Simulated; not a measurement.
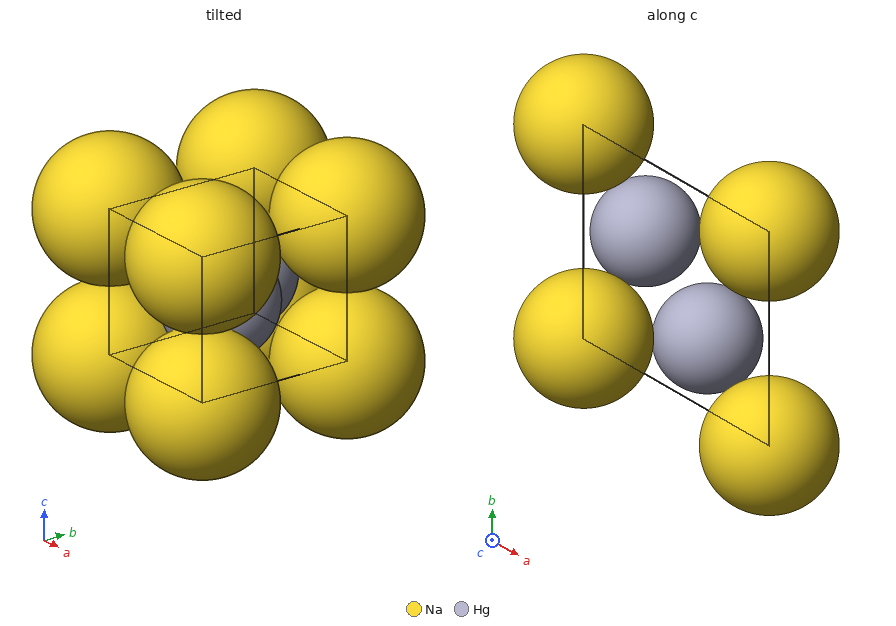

The image is a space-filling drawing of a crystal, viewed slightly off an axis and along the c axis. The wireframe shows the conventional unit cell. Cell: a = 5.05 Å, b = 5.05 Å, c = 3.16 Å, α = 90.00°, β = 90.00°, γ = 120.00°.

It goes back to a structure as deposited in the Crystallography Open Database. Earlier steps of the study, as a rule a relaxation of our own, may have changed the cell and positions, so they can lie some per cent off the listed ones. The program was used for an electronic-structure calculation on it.

Question: Explain the picture.

Answer: Chemical formula NaHg2. Its lattice is primitive hexagonal, its space group P6/mmm (No. 191). It adopts the structure known as AlB₂ type. Cell content 1 Na, 2 Hg; Z = 1. The coordination shell of Na holds twelve Hg and two Na (about 3.3 Å to Hg, 3.2 Å to Na). Hg is coordinated by six Na and five Hg (about 3.3 Å to Na, 2.9 to 3.2 Å to Hg).

Setup: DFT PBEsol, scalar-relativistic, plane waves, PAW; a kinetic-energy cutoff of 420 eV, the zone sampled with 12×12×14 points, Gaussian smearing of 0.1 eV, no spin polarisation.

Question: What does the calculation say: metal or gapped?

Answer: No gap: in this calculation bands cross the Fermi level.

Question: How charged are the atoms, by the Bader scheme?

Answer: Na +0.79 e; Hg -0.39 e.

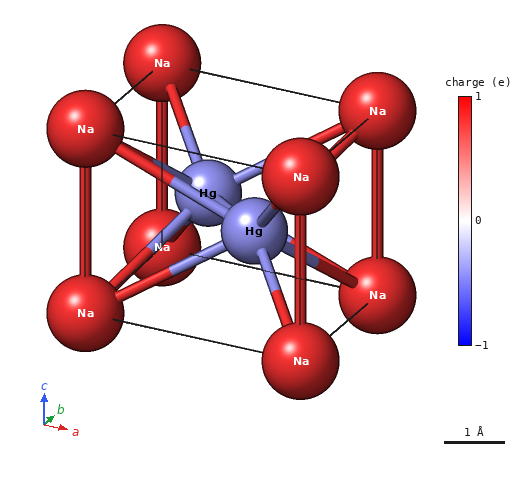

The atoms coloured by those charges. The run's cell of 3 atoms is drawn.

Question: Does this geometry sit at a stationary point of the energy?

Answer: Yes. All forces vanish to within 0.01 eV/Å. The pressure is 0.0 GPa, close to zero.

Run time: the PBEsol single point behind this (3 atoms in its input) took 1.8 min of wall time on one thread of Arm Neoverse N1, with a peak memory of 0.72 GiB. Command: `dft run input.yaml --threads 1 --pin off --max-ram 2560MiB --backend cpu --events-out ev --progress --plain --runs-dir out`. The host was shared with other jobs. The program was a development build.
